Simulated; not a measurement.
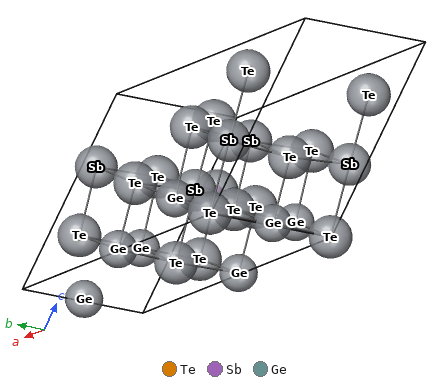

The picture shows: Ge$_{2}$Sb$_{2}$Te$_{5}$. Isosurface of the valence pseudo-density at 0.8 e/Å³ (grey), seen at an oblique angle. Sticks mark near contacts.

Space group Cm; a structure from a database of computed crystals, not necessarily the ambient phase; computed pressure about 4 GPa in this cell.

Level of theory: Kohn-Sham DFT of a periodic cell, BLYP, built-in PAW.

The density is the valence pseudo-density of a PAW calculation; it isn't the true density close to the nuclei.

**How is the density connected at this value?**

At this value the density breaks into separate islands; it holds about 70 % of the electrons treated as valence (semicore included). It bridges none of the near contacts. It is pinched off along the sampled Ge–Te (2.82 Å), Sb–Te (2.95 Å), Ge–Te (2.95 Å) and Ge–Te (3.00 Å) contacts. On the grid the lowest density along these lines, outside the cores, is 0.34 e/Å³ (Ge–Te, 2.82 Å), 0.34 e/Å³ (Sb–Te, 2.95 Å), 0.26 e/Å³ (Ge–Te, 2.95 Å) and 0.23 e/Å³ (Ge–Te, 3.00 Å).

Cost: a run of the BLYP band structure behind this (9 atoms in its input) needed 67 s of wall time on 4 threads of Arm Neoverse V1, with a peak memory of 1.7 GiB. Command: `dft run input.yaml --threads 4 --pin off --max-ram 11264MiB --backend cpu --events-out ev --progress --plain --runs-dir out`. The host was shared, and the program was a development build.
